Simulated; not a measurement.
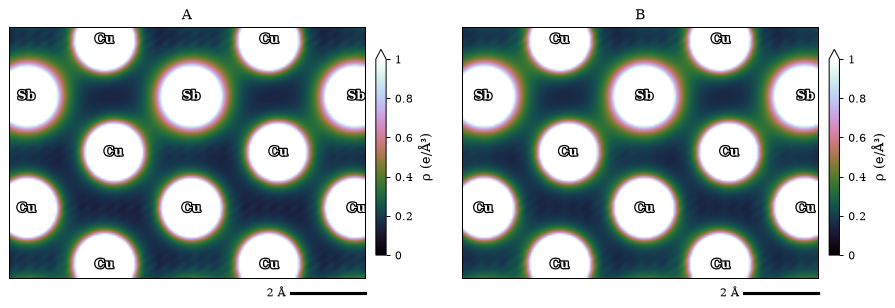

Cu$_{3}$Sb. The valence electron density of two cells that differ in size and shape, on the (11̄0) plane of each (indices in the axes of the calculation cell), at one length scale and on one colour scale; one has 14.8 and the other 15.4 Å³ an atom.

These are results of an electronic-structure code, DFT PBEsol, scalar-relativistic, plane waves, PAW, not measurements.

Which is the denser cell? Describe the effect of the change.

Answer. Panel B is the smaller cell, by 4 % in volume. From the larger cell to the smaller, Cu–Cu goes from 2.62 to 2.58 Å, and the density at its midpoint from 0.24 to 0.25 e/Å³; Cu–Sb goes from 2.62 to 2.58 Å; the pressure goes from −6 to −1.4 GPa.

Of two timed runs behind this (PBEsol single point), the shorter took 30 s of wall time and the longer 31 s, on 2 threads of Intel Xeon Platinum 8259CL (Skylake/Cascade Lake). Shared hosts; development build.
